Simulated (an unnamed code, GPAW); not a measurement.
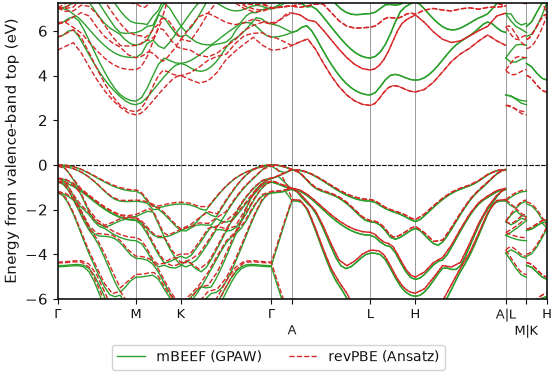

Band structures of SiC, space group P6_3mc (No. 186), 8 atoms in the cell (a = 3.076 Å, c = 10.071 Å (hexagonal axes)), by two methods on the same cell. Each is counted from its own valence-band top.

**How do the methods compare?**

mBEEF (GPAW) gives a gap of 2.69 eV along the path and revPBE (unnamed code) gives a gap of 2.24 eV along the path.

Settings. mBEEF (GPAW): GPAW PAW data sets (gpaw-data 1.2.1), no spin polarisation, no spin-orbit coupling, 6×6×2 k mesh, 800 eV cutoff, Fermi-Dirac smearing of 0.05 eV (GPAW 26.7.0). revPBE (unnamed code): unnamed-code PAW, no spin polarisation, no spin-orbit coupling, 10×10×3 k mesh, 420 eV cutoff, Fermi-Dirac smearing of 0.05 eV (unnamed code).

The two runs differ in program as well. The cell is at 6 GPa in revPBE (unnamed code) and 0 GPa in mBEEF (GPAW). The PAW data sets were made with another functional. The cell is a database's computed one. LDA, GGA and most meta-GGA functionals understate gaps. mBEEF (GPAW): the k mesh is coarse.

Wall-clock times with 8 atoms in the input: revPBE band structure in the unnamed code, 5 s on 4 threads of Intel Xeon at 2.7 GHz. Time covers all that its run computed. The hosts were shared, so the times are rough. The unnamed code was a development build.
